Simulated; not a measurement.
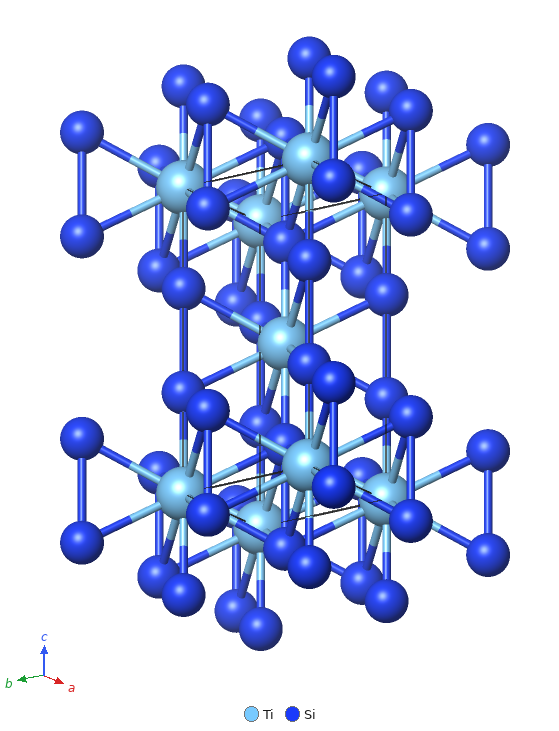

Crystal structure, ball-and-stick style, seen from a general direction. Atoms at the boundary of the conventional unit cell (the box) are drawn once for each face, edge or corner they touch. A few atoms beyond the faces are included. Cell: a = 3.097 Å, b = 3.577 Å, c = 7.479 Å, α = 90.00°, β = 90.00°, γ = 90.00°.

Caption:

Formula: TiSi₂. Its lattice is body-centred orthorhombic, its space group Immm (No. 71). One cell contains 2 Ti, 4 Si, 6 atoms in all.

The model was built from a structure listed in the Materials Project. The cell was then strained or its atoms displaced on purpose. An electronic-structure calculation with the program was run on it.

At this level of theory the run's own cell isn't at rest (compressed, at 5 GPa and force components up to 0.7 eV/Å), so its distances can differ from those at equilibrium, the more so the softer the solid.

Cost: the PBEsol single point behind this (3 atoms in its input) took 1.7 min (wall time) on one thread of Arm Neoverse V1, with a peak memory of 1.2 GiB. The host was shared, and the program was a development build.
